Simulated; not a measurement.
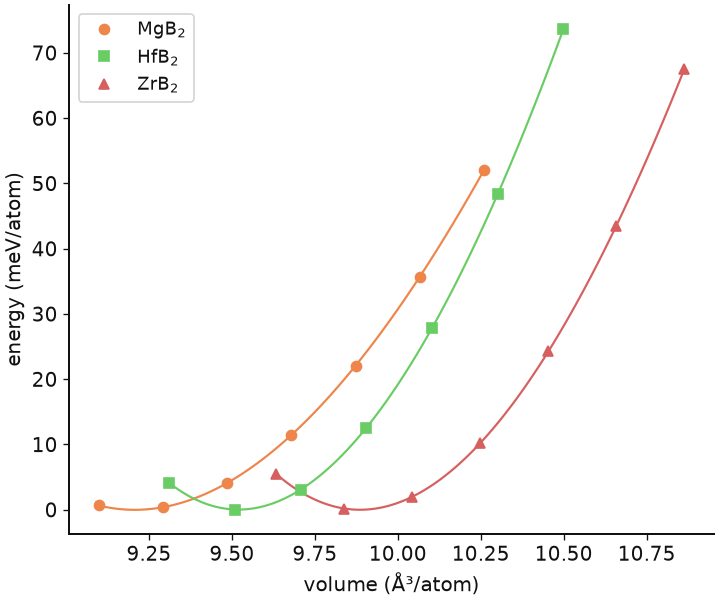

Plotted: energy against volume, with one curve for each compound, for HfB₂, MgB₂ and ZrB₂ (all in space group P6/mmm (No. 191)).

Method: all-electron LAPW DFT, no spin polarisation; energies at scaled volumes of the given cell, shape and fractions fixed, counted from the fit's minimum, third-order Birch-Murnaghan fit. Level: LDA.

- k mesh: 10×10×8
- occupations: Fermi–Dirac
- smearing width: 0.05 eV
- potentials: all electron LAPW, scalar relativistic

Order the curves by fitted equilibrium volume, smallest first.

Answer. MgB₂ 9.207, HfB₂ 9.520, ZrB₂ 9.886 Å³/atom.

Order the curves by fitted bulk modulus, smallest first.

Answer. MgB₂ 163.8, ZrB₂ 261.4, HfB₂ 274.9 GPa.

Keep in mind: the atomic fractions, and in a volume scan the shape, are frozen while scaling, which makes layered, chain and framework solids too stiff.

Time and hardware: 3 timed runs behind this (LDA equation of state; inputs of 3 atoms) took 36 to 51 s of wall time each, on 2 threads of AMD EPYC 7R43 (Zen 3) or Arm Neoverse V2. The hosts were shared, so the times are rough. The program was a development build.
